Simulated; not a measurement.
## Geometry relaxation of Sn (part 2 of 3)

The same run, continued: Sn (8 atoms in the cell); DFT PBEsol, scalar-relativistic, plane waves, PAW, no spin polarisation; cutoff 420 eV, 6×6×6 k-mesh, Gaussian smearing of 0.15 eV. The structure derives from an entry of the Crystallography Open Database. It belongs to a series of runs on one base structure; here: all atoms moved at random, sigma 0.4 A a component; relaxed back.

Geometry of the input (Å; fractional positions):
```
6.5416  0.0000  0.0000
0.0000  -6.5416  0.0000
0.0000  0.0000  -6.5416
Sn 0.3899  0.1164  -0.0520
Sn 0.0238  0.4512  -0.0233
Sn -0.0552  -0.1188  0.4760
Sn 0.4879  0.5762  0.4619
Sn 0.8224  0.6706  0.8346
Sn 0.2080  0.2833  0.8221
Sn 0.3027  0.7164  0.2085
Sn 0.8204  0.3047  0.2723
```

What the program printed, continued:
```
SCF iter   1: F=—  HF=-47597.355692 eV  |F-HF|=—  |Δ(HF+E_count)|=         —  Δρ=4.63e-3  dr2=3.66e-2  ethr=3.29e-5  ⟨swp⟩=1.0  Hψ=43239  notcnv=0
preconditioner: auto → Kerker (q_TF=auto, 2.346 Å⁻¹)  [metal: Δε(μ)=0.071 eV  Ē_g=19.210 eV  σ=0.150 eV  W_gap=0.26  n_scr=64 (ndim 8)  ℏωp=23.6 eV  f_vac=0.053  D(μ)=0.95/eV (n_scr^D=0)]
SCF iter   2: F=—  HF=-47597.350443 eV  |F-HF|=—  |Δ(HF+E_count)|=   5.25e-3  Δρ=2.69e-3  dr2=1.46e-2  ethr=3.26e-5  ⟨swp⟩=1.0  Hψ=7616  notcnv=0
SCF iter   3: F=—  HF=-47597.347578 eV  |F-HF|=—  |Δ(HF+E_count)|=   2.87e-3  Δρ=2.80e-4  dr2=4.72e-4  ethr=1.30e-5  ⟨swp⟩=1.3  Hψ=7667  notcnv=0
SCF iter   4: F=—  HF=-47597.347561 eV  |F-HF|=—  |Δ(HF+E_count)|=   1.63e-5  Δρ=1.39e-4  dr2=1.05e-4  ethr=4.21e-7  ⟨swp⟩=2.9  Hψ=13868  notcnv=0
SCF iter   5: F=—  HF=-47597.347563 eV  |F-HF|=—  |Δ(HF+E_count)|=   2.18e-6  Δρ=4.53e-5  dr2=1.90e-5  ethr=9.39e-8  ⟨swp⟩=2.9  Hψ=13225  notcnv=0
SCF iter   6: F=—  HF=-47597.347564 eV  |F-HF|=—  |Δ(HF+E_count)|=   1.06e-6  Δρ=1.65e-5  dr2=1.85e-6  ethr=1.70e-8  ⟨swp⟩=2.0  Hψ=9131  notcnv=0
SCF iter   7: F=-47597.347565 eV  HF=-47597.347565 eV  |F-HF|=1.02e-7  |Δ(HF+E_count)|=   3.99e-7  Δρ=7.63e-6  dr2=3.13e-7  ethr=7.14e-10  ⟨swp⟩=13.0  Hψ=63311  notcnv=0
SCF 8 converged in 7 iterations: F = -47597.347565 eV  dr2 = 3.13e-7
  greatest PAW one-centre occupation: 0.991 electrons in one spin orbital (limit 2), on the Sn atom at site 5 (counted from 0), in its partial waves of l = 2
relax step   8: F+E_penalty+E_count = -47597.34756475 eV  Δ(F+E_penalty+E_count) = -3.888e-1 eV  max|allowed force component| = 1.100e0 eV/Å  Δτ_max = 0.2000 Å  P = -0.277 GPa  Ω = 276.918 Å³  energy of the carried Pulay correction = +1.672e-3 eV  (7 SCF iters, dr2 threshold 8.00e-7 eV, accepted)
Crystal: 8 atoms, lattice volume = 280.961 Å³
Basis set: ecut = 420 eV, 5497 PW (Γ), exchange–correlation on 90×90×90 points (8 copies of the dense FFT grid, shifted against one another)
iter 1 solved again at ethr=3.62e-5 eV; its pass at ethr=3.10e-3 eV (dr2=4.06e-2 eV) is discarded
SCF iter   1: F=—  HF=-47597.776156 eV  |F-HF|=—  |Δ(HF+E_count)|=         —  Δρ=5.04e-3  dr2=4.05e-2  ethr=3.62e-5  ⟨swp⟩=1.1  Hψ=44647  notcnv=0
preconditioner: auto → Kerker (q_TF=auto, 2.341 Å⁻¹)  [metal: Δε(μ)=0.039 eV  Ē_g=19.209 eV  σ=0.150 eV  W_gap=0.14  n_scr=62 (ndim 8)  ℏωp=23.4 eV  f_vac=0.064  D(μ)=0.81/eV (n_scr^D=0)]
SCF iter   2: F=—  HF=-47597.770459 eV  |F-HF|=—  |Δ(HF+E_count)|=   5.70e-3  Δρ=2.91e-3  dr2=1.58e-2  ethr=3.62e-5  ⟨swp⟩=1.0  Hψ=7616  notcnv=0
SCF iter   3: F=—  HF=-47597.767705 eV  |F-HF|=—  |Δ(HF+E_count)|=   2.75e-3  Δρ=3.08e-4  dr2=4.82e-4  ethr=1.41e-5  ⟨swp⟩=1.0  Hψ=7617  notcnv=0
SCF iter   4: F=—  HF=-47597.767727 eV  |F-HF|=—  |Δ(HF+E_count)|=   2.21e-5  Δρ=1.51e-4  dr2=1.16e-4  ethr=4.30e-7  ⟨swp⟩=3.0  Hψ=14262  notcnv=0
SCF iter   5: F=—  HF=-47597.767740 eV  |F-HF|=—  |Δ(HF+E_count)|=   1.31e-5  Δρ=4.93e-5  dr2=2.36e-5  ethr=1.04e-7  ⟨swp⟩=2.0  Hψ=8626  notcnv=0
SCF iter   6: F=—  HF=-47597.767742 eV  |F-HF|=—  |Δ(HF+E_count)|=   2.28e-6  Δρ=2.05e-5  dr2=3.32e-6  ethr=2.10e-8  ⟨swp⟩=2.0  Hψ=9477  notcnv=0
SCF iter   7: F=-47597.767742 eV  HF=-47597.767743 eV  |F-HF|=2.29e-7  |Δ(HF+E_count)|=   5.66e-7  Δρ=1.03e-5  dr2=6.82e-7  ethr=7.14e-10  ⟨swp⟩=13.2  Hψ=63320  notcnv=0
SCF 9 converged in 7 iterations: F = -47597.767742 eV  dr2 = 6.82e-7
relax step   9: F+E_penalty+E_count = -47597.76774233 eV  Δ(F+E_penalty+E_count) = -4.202e-1 eV  max|allowed force component| = 4.481e-1 eV/Å  Δτ_max = 0.1954 Å  P = -0.910 GPa  Ω = 280.961 Å³  energy of the carried Pulay correction = -5.708e-4 eV  (7 SCF iters, dr2 threshold 8.00e-7 eV, accepted)
Crystal: 8 atoms, lattice volume = 283.259 Å³
Basis set: ecut = 420 eV, 5495 PW (Γ), exchange–correlation on 90×90×90 points (8 copies of the dense FFT grid, shifted against one another)
iter 1 solved again at ethr=3.96e-5 eV; its pass at ethr=3.10e-3 eV (dr2=4.44e-2 eV) is discarded
SCF iter   1: F=—  HF=-47597.958362 eV  |F-HF|=—  |Δ(HF+E_count)|=         —  Δρ=5.30e-3  dr2=4.40e-2  ethr=3.96e-5  ⟨swp⟩=1.2  Hψ=40780  notcnv=0
preconditioner: auto → Kerker (q_TF=auto, 2.337 Å⁻¹)  [metal: Δε(μ)=0.017 eV  Ē_g=19.264 eV  σ=0.150 eV  W_gap=0.06  n_scr=60 (ndim 8)  ℏωp=23.3 eV  f_vac=0.080  D(μ)=0.82/eV (n_scr^D=0)]
SCF iter   2: F=—  HF=-47597.951960 eV  |F-HF|=—  |Δ(HF+E_count)|=   6.40e-3  Δρ=3.12e-3  dr2=1.74e-2  ethr=3.93e-5  ⟨swp⟩=1.0  Hψ=7616  notcnv=0
SCF iter   3: F=—  HF=-47597.948393 eV  |F-HF|=—  |Δ(HF+E_count)|=   3.57e-3  Δρ=2.87e-4  dr2=3.15e-4  ethr=1.56e-5  ⟨swp⟩=1.0  Hψ=7617  notcnv=0
SCF iter   4: F=—  HF=-47597.948447 eV  |F-HF|=—  |Δ(HF+E_count)|=   5.42e-5  Δρ=1.17e-4  dr2=7.08e-5  ethr=2.81e-7  ⟨swp⟩=2.9  Hψ=15044  notcnv=0
SCF iter   5: F=—  HF=-47597.948459 eV  |F-HF|=—  |Δ(HF+E_count)|=   1.19e-5  Δρ=4.23e-5  dr2=1.30e-5  ethr=6.32e-8  ⟨swp⟩=3.0  Hψ=14269  notcnv=0
SCF iter   6: F=—  HF=-47597.948464 eV  |F-HF|=—  |Δ(HF+E_count)|=   5.18e-6  Δρ=1.60e-5  dr2=1.43e-6  ethr=1.16e-8  ⟨swp⟩=2.0  Hψ=9414  notcnv=0
SCF iter   7: F=-47597.948465 eV  HF=-47597.948465 eV  |F-HF|=1.71e-8  |Δ(HF+E_count)|=   9.94e-7  Δρ=5.53e-6  dr2=1.52e-7  ethr=7.14e-10  ⟨swp⟩=12.9  Hψ=58460  notcnv=0
SCF 10 converged in 7 iterations: F = -47597.948465 eV  dr2 = 1.52e-7
relax step  10: F+E_penalty+E_count = -47597.94846530 eV  Δ(F+E_penalty+E_count) = -1.807e-1 eV  max|allowed force component| = 2.519e-1 eV/Å  Δτ_max = 0.2000 Å  P = -0.696 GPa  Ω = 283.259 Å³  energy of the carried Pulay correction = -1.832e-3 eV  (7 SCF iters, dr2 threshold 8.00e-7 eV, accepted)
Crystal: 8 atoms, lattice volume = 280.971 Å³
Basis set: ecut = 420 eV, 5451 PW (Γ), exchange–correlation on 90×90×90 points (8 copies of the dense FFT grid, shifted against one another)
iter 1 solved again at ethr=4.39e-5 eV; its pass at ethr=3.10e-3 eV (dr2=4.92e-2 eV) is discarded
SCF iter   1: F=—  HF=-47598.041622 eV  |F-HF|=—  |Δ(HF+E_count)|=         —  Δρ=5.82e-3  dr2=4.94e-2  ethr=4.39e-5  ⟨swp⟩=1.1  Hψ=41384  notcnv=0
preconditioner: auto → Kerker (q_TF=auto, 2.341 Å⁻¹)  [metal: Δε(μ)=0.108 eV  Ē_g=19.325 eV  σ=0.150 eV  W_gap=0.39  n_scr=56 (ndim 8)  ℏωp=23.4 eV  f_vac=0.084  D(μ)=0.78/eV (n_scr^D=0)]
SCF iter   2: F=—  HF=-47598.034654 eV  |F-HF|=—  |Δ(HF+E_count)|=   6.97e-3  Δρ=3.42e-3  dr2=1.94e-2  ethr=4.39e-5  ⟨swp⟩=1.0  Hψ=7616  notcnv=0
SCF iter   3: F=—  HF=-47598.030965 eV  |F-HF|=—  |Δ(HF+E_count)|=   3.69e-3  Δρ=2.98e-4  dr2=2.49e-4  ethr=1.73e-5  ⟨swp⟩=1.0  Hψ=7616  notcnv=0
SCF iter   4: F=—  HF=-47598.031072 eV  |F-HF|=—  |Δ(HF+E_count)|=   1.07e-4  Δρ=9.79e-5  dr2=4.29e-5  ethr=2.22e-7  ⟨swp⟩=2.1  Hψ=13607  notcnv=0
SCF iter   5: F=—  HF=-47598.031088 eV  |F-HF|=—  |Δ(HF+E_count)|=   1.64e-5  Δρ=3.79e-5  dr2=9.21e-6  ethr=3.83e-8  ⟨swp⟩=3.0  Hψ=14965  notcnv=0
SCF iter   6: F=—  HF=-47598.031093 eV  |F-HF|=—  |Δ(HF+E_count)|=   4.55e-6  Δρ=1.58e-5  dr2=1.26e-6  ethr=8.23e-9  ⟨swp⟩=3.0  Hψ=13911  notcnv=0
SCF iter   7: F=-47598.031094 eV  HF=-47598.031094 eV  |F-HF|=5.49e-8  |Δ(HF+E_count)|=   7.84e-7  Δρ=5.04e-6  dr2=1.29e-7  ethr=7.14e-10  ⟨swp⟩=13.1  Hψ=57597  notcnv=0
SCF 11 converged in 7 iterations: F = -47598.031094 eV  dr2 = 1.29e-7
relax step  11: F+E_penalty+E_count = -47598.03109361 eV  Δ(F+E_penalty+E_count) = -8.263e-2 eV  max|allowed force component| = 1.923e-2 eV/Å  Δτ_max = 0.1960 Å  P = -0.117 GPa  Ω = 280.971 Å³  energy of the carried Pulay correction = -5.765e-4 eV  (7 SCF iters, dr2 threshold 8.00e-7 eV, accepted)
Crystal: 8 atoms, lattice volume = 280.274 Å³
iter 1 solved again at ethr=1.19e-6 eV; its pass at ethr=3.10e-3 eV (dr2=1.34e-3 eV) is discarded
SCF iter   1: F=—  HF=-47598.033701 eV  |F-HF|=—  |Δ(HF+E_count)|=         —  Δρ=1.01e-3  dr2=1.43e-3  ethr=1.19e-6  ⟨swp⟩=3.0  Hψ=38579  notcnv=0
preconditioner: auto → Kerker (q_TF=auto, 2.342 Å⁻¹)  [metal: Δε(μ)=0.108 eV  Ē_g=19.328 eV  σ=0.150 eV  W_gap=0.39  n_scr=56 (ndim 8)  ℏωp=23.5 eV  f_vac=0.086  D(μ)=0.77/eV (n_scr^D=0)]
SCF iter   2: F=—  HF=-47598.033495 eV  |F-HF|=—  |Δ(HF+E_count)|=   2.06e-4  Δρ=5.89e-4  dr2=5.65e-4  ethr=1.19e-6  ⟨swp⟩=1.0  Hψ=7616  notcnv=0
SCF iter   3: F=—  HF=-47598.033399 eV  |F-HF|=—  |Δ(HF+E_count)|=   9.54e-5  Δρ=4.89e-5  dr2=6.11e-6  ethr=5.05e-7  ⟨swp⟩=1.0  Hψ=7617  notcnv=0
SCF iter   4: F=—  HF=-47598.033372 eV  |F-HF|=—  |Δ(HF+E_count)|=   2.70e-5  Δρ=1.85e-5  dr2=1.35e-6  ethr=5.45e-9  ⟨swp⟩=2.0  Hψ=13893  notcnv=0
SCF iter   5: F=—  HF=-47598.033373 eV  |F-HF|=—  |Δ(HF+E_count)|=   6.00e-7  Δρ=6.83e-6  dr2=2.84e-7  ethr=1.21e-9  ⟨swp⟩=3.0  Hψ=14076  notcnv=0
SCF iter   6: F=-47598.033373 eV  HF=-47598.033373 eV  |F-HF|=2.17e-8  |Δ(HF+E_count)|=   1.56e-7  Δρ=2.56e-6  dr2=3.67e-8  ethr=5.18e-11  ⟨swp⟩=10.7  Hψ=53883  notcnv=0
SCF 12 converged in 6 iterations: F = -47598.033373 eV  dr2 = 3.67e-8
relax step  12: F+E_penalty+E_count = -47598.03337294 eV  Δ(F+E_penalty+E_count) = -2.279e-3 eV  max|allowed force component| = 5.052e-3 eV/Å  Δτ_max = 0.0320 Å  P = -0.008 GPa  Ω = 280.274 Å³  energy of the carried Pulay correction = -1.919e-4 eV  (6 SCF iters, dr2 threshold 5.80e-8 eV, accepted)
Initial wavefunctions: pseudopotential atomic-orbital guess (no wavefunctions were taken with the density)
iter 1 solved again at ethr=2.49e-8 eV; its pass at ethr=3.10e-3 eV (dr2=2.79e-5 eV) is discarded
SCF iter   1: F=—  HF=-47598.033440 eV  |F-HF|=—  |Δ(HF+E_count)|=         —  Δρ=2.76e-6  dr2=3.70e-8  ethr=2.49e-8  ⟨swp⟩=4.0  Hψ=57075  notcnv=0
preconditioner: auto → Kerker (q_TF=auto, 2.342 Å⁻¹)  [metal: Δε(μ)=0.107 eV  Ē_g=19.328 eV  σ=0.150 eV  W_gap=0.38  n_scr=56 (ndim 8)  ℏωp=23.5 eV  f_vac=0.087  D(μ)=0.77/eV (n_scr^D=0)]
SCF iter   2: F=—  HF=-47598.033417 eV  |F-HF|=—  |Δ(HF+E_count)|=   2.25e-5  Δρ=1.98e-6  dr2=2.34e-8  ethr=3.30e-11  ⟨swp⟩=2.7  Hψ=12918  notcnv=0
SCF iter   3: F=—  HF=-47598.033417 eV  |F-HF|=—  |Δ(HF+E_count)|=   1.64e-8  Δρ=5.82e-7  dr2=1.69e-9  ethr=2.09e-11  ⟨swp⟩=2.0  Hψ=9414  notcnv=0
SCF iter   4: F=-47598.033417 eV  HF=-47598.033417 eV  |F-HF|=2.91e-11  |Δ(HF+E_count)|=   1.18e-9  Δρ=1.80e-7  dr2=1.42e-10  ethr=1.00e-12  ⟨swp⟩=10.1  Hψ=43182  notcnv=0
SCF 13 converged in 4 iterations: F = -47598.033417 eV  dr2 = 1.42e-10
relax step  13: F+E_penalty+E_count = -47598.03341719 eV  Δ(F+E_penalty+E_count) = -4.424e-5 eV  max|allowed force component| = 5.043e-3 eV/Å  Δτ_max = 0.0000 Å  P = -0.071 GPa  Ω = 280.274 Å³  stress off target by 8.83e-2 GPa  SCF on the basis re-selected at this cell (its energy is not comparable with the rows above)  (4 SCF iters)
```

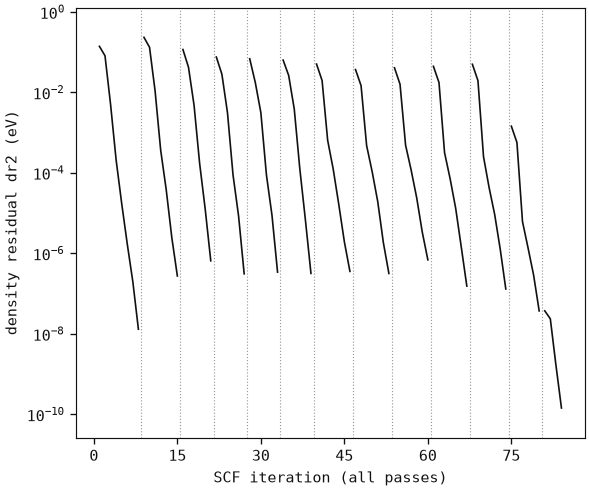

Figure 1. Convergence of the self-consistent field: density residual dr2 against the SCF iteration. The dotted lines part the SCF passes of the relaxation: geometry steps, rejected trials and re-solves on a re-selected basis. The 13 passes take 4 to 8 iterations each, 84 in all.

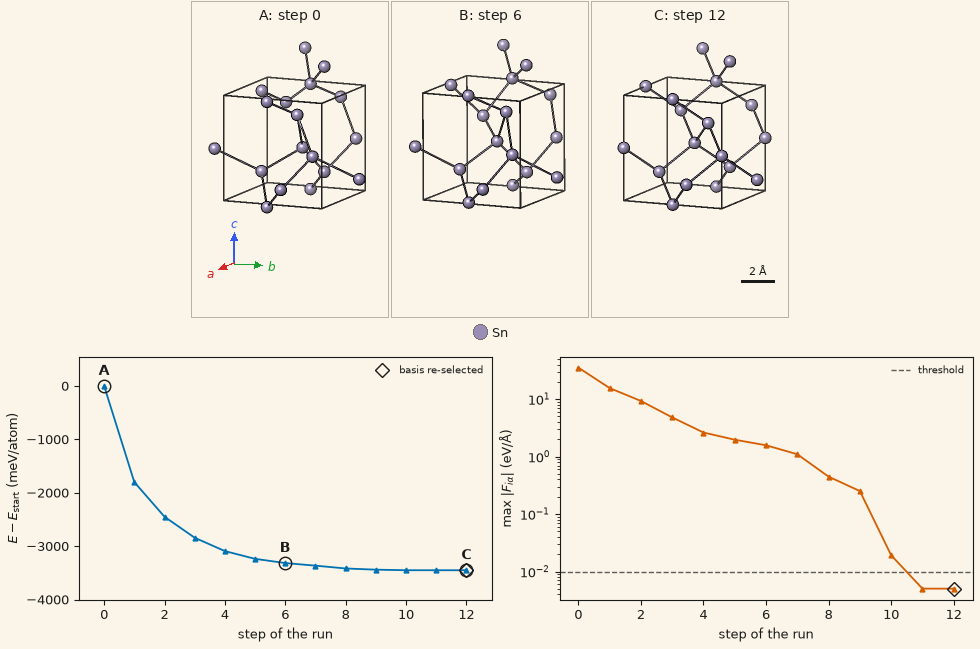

Figure 2. Frames of the relaxation (ball-and-stick view of the cell of the calculation, with bonded neighbours outside it, seen slightly off an axis) above the curves, on which the letters mark them (the first geometry is step 0 here and step 1 in the log).

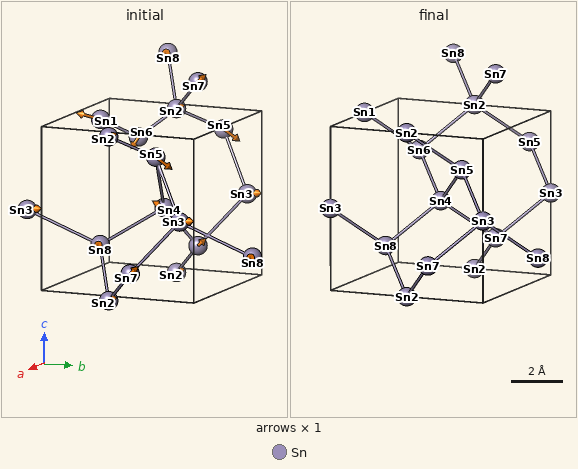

Figure 3. Before (left) and after (right) the relaxation, at one scale (ball-and-stick view of the cell of the calculation, with bonded neighbours outside it, seen slightly off an axis). The orange arrows give the displacements, at true length. The energy falls by 3450 meV per atom in 11 geometry steps. Largest force component: 35 eV/Å at the start, 0.005 eV/Å at the end. Pressure: 33.51 GPa at the start and −0.07 GPa at the end. The atom that moves furthest relative to the cell is Sn1 (1.10 Å). The volume changes by +0.1 %, with a 6.542 → 6.541 Å (0.0 %), b 6.542 → 6.546 Å (+0.1 %), c 6.542 → 6.545 Å (+0.1 %). Among the contacts that change: Sn1–Sn5 4.130 → 2.834 Å, Sn3–Sn6 3.874 → 2.834 Å, Sn1–Sn6 1.813 → 2.834 Å, Sn2–Sn6 1.919 → 2.834 Å. New near contacts form: Sn1–Sn5 (4.13 → 2.83 Å), Sn1–Sn8 (3.73 → 2.83 Å), Sn3–Sn6 (3.87 → 2.83 Å). Among the angles that change: Sn3–Sn5–Sn4 70.8° → 109.3°, Sn5–Sn4–Sn7 144.8° → 109.6°, Sn5–Sn3–Sn8 134.2° → 109.6°. The space group (tolerance 0.01 Å) goes from P1 (No. 1) to P2_1 (No. 4). A last SCF at the same geometry on a re-selected plane-wave basis shifts the energy by next to nothing (0.0 meV per atom). (Atoms are counted from 1 in the order of the input.)

```
basis re-selected at this cell: Δ(F+E_penalty+E_count) = -4.424e-5 eV, ΔP = -0.063 GPa vs the last step (what re-selecting the basis moved, of the pressure what is left beyond the Pulay correction that the steps carried, after the strain that the cell walked since its last selection, with what the two solves' SCF thresholds leave and, on support functions, any second-order correction that the steps lacked; it is no measure of the basis error at this ecutwfc). This SCF's stress stands 8.83e-2 GPa from its target on what of the cell is left free (relax.cell.stress_tol is 1.00e-1 GPa) and its largest allowed force component is 5.04e-3 eV/Å (relax.f_tol is 1.00e-2 eV/Å): within both
SCF converged after 4 iterations
Free energy (F): -47598.033417 eV
Harris-Foulkes:  -47598.033417 eV  (|F-HF|=2.91e-11)
Internal energy: -47598.024717 eV  (E = F + TS)
E sigma→0 (E₀):  -47598.029067 eV
Entropy (-TS):   -0.008700 eV (-1.088 meV/atom)
Fermi energy:    7.351789 eV
--- Per-component energies (eV) ---
  E_band       = -1034.862553
  E_kinetic    = 1499.730260
  E_local      = -9342.631491  (includes V_loc(G=0)·N_el)
  E_nonlocal   = -241.815765
  E_hartree    = 5337.889222
  E_xc         = -3029.277784
  E_vxc        = -770.334152  (∫ρ·V_xc dr)
  E_paw        = -32531.577005  (= ΣΔE_a)
  E_vpaw       = -2855.588906  (= ΣTr[D̂ρ^β])
  E_aug_tail   = -0.000003  (compensation charges beyond the density's cutoff)
  E_ewald      = -9292.620870
  E_core_change = 2.278718  (= ΣΔE_core)
  E_smearing   = -0.008700  (= −TS)
  E_closure    = 0.000000  (closes the sum)
  Σ components = -47598.033417   (vs F -47598.033417, Δ=0.00e0)
--- Forces (eV/Å), atoms counted from 1 ---
  atom   1  Sn     0.00084141     0.00504322     0.00063407
  atom   2  Sn    -0.00074456     0.00279578     0.00184648
  atom   3  Sn     0.00256902     0.00192317    -0.00012286
  atom   4  Sn     0.00059057     0.00450141     0.00142790
  atom   5  Sn    -0.00137135    -0.00414167     0.00025474
  atom   6  Sn     0.00027978    -0.00322777    -0.00230210
  atom   7  Sn    -0.00119553    -0.00340361    -0.00130969
  atom   8  Sn    -0.00096933    -0.00349054    -0.00042853
  max |Σ_I F_I| component: 1.78e-8 eV/Å
--- Stress (GPa, compression-positive) ---
       -0.055933      -0.000712       0.016822
       -0.000712      -0.081006       0.005381
        0.016822       0.005381      -0.074934
  P = ⅓ Tr σ = -0.0706 GPa (-0.706 kbar)
--- Band table (eV; the first three rows and the last of 112) ---
  k-point 0: bands = ["-14.2658", "-14.2656", "-14.2656", "-14.2655", "-14.2654", "-14.2653", "-14.2175", "-14.2170", "-14.2168", "-14.1597", "-14.1596", "-14.1372", "-14.1370", "-14.1369", "-14.1368", "-14.1367", "-14.1366", "-14.0092", "-14.0091", "-14.0090", "-14.0090", "-14.0089", "-14.0088", "-13.9318", "-13.9317", "-13.9315", "-13.9314", "-13.9313", "-13.9308", "-13.8692", "-13.8689", "-13.8682", "-13.8621", "-13.8619", "-13.7977", "-13.7976", "-13.7975", "-13.7974", "-13.7973", "-13.7970", "-3.1039", "-0.0898", "-0.0895", "-0.0892", "-0.0887", "-0.0869", "-0.0867", "4.9674", "4.9679", "4.9704", "4.9718", "4.9727", "4.9787", "6.4945", "7.4408", "7.4440", "7.4537", "8.1403", "8.1410", "8.1453", "8.1462", "8.1477", "8.1560", "9.5035", "9.5072", "9.5080", "12.2004", "14.9046"]
```

The PBEsol cell relaxation behind this (8 atoms in its input) took 12 min of wall time on 2 threads of Intel Xeon 6975P-C (Granite Rapids), with a peak memory of 1.8 GiB. The command was `dft run input.yaml --threads 2 --pin off --max-ram 5120MiB --backend cpu --events-out ev --progress --plain --runs-dir out`. The host was shared, so the time is rough. The program was a development build.
